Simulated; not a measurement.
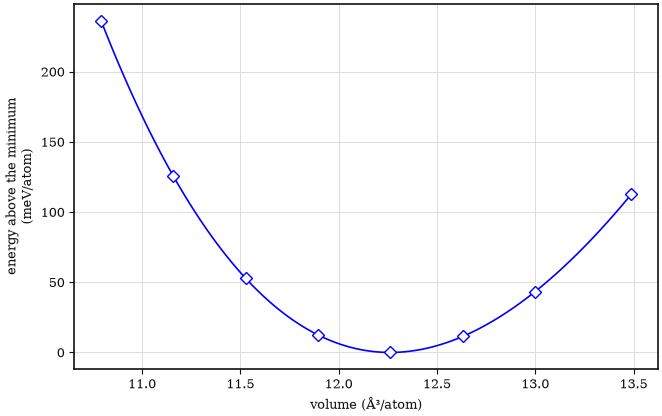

The picture above shows the energy above the minimum against volume.

Method: third-order Birch-Murnaghan fit to density functional energies at scaled volumes of the given relaxed cell, shape and atoms relaxed at each volume (as far as symmetry leaves them free); energies count from the fitted minimum; plane waves with PAW datasets, Γ-centred k mesh. Level: r2SCAN, no spin polarisation.

**For which of these solids was it computed?**
A. Ti₈C₅, R-3m (No. 166)
B. BiBrO, P4/nmm (No. 129)
C. ZrAsRu, P-62m (No. 189)
D. BW₂, I4/mcm (No. 140)

D, BW₂: energy above the minimum from 0.0 meV/atom to 236.5 meV/atom, V0 12.26 Å³/atom, B0 346 GPa. The others give: Ti₈C₅, energy above the minimum from 0.0 meV/atom to 123.2 meV/atom, V0 12.35 Å³/atom, B0 178 GPa; BiBrO, energy above the minimum from 0.0 meV/atom to 33.2 meV/atom, V0 21.94 Å³/atom, B0 16.6 GPa; ZrAsRu, energy above the minimum from 0.0 meV/atom to 186.6 meV/atom, V0 16.41 Å³/atom, B0 200 GPa.

For BiBrO, limits of the calculation: pressure derivative unusual.

Cost: 32 of the runs behind this (inputs of 6 to 13 atoms) took 45 s to 4.3 min of wall time each (median 2.7 min), on 1 to 4 threads of various AMD EPYC, Arm Neoverse and Intel Xeon processors. The hosts were shared with other jobs. The program was a development build.
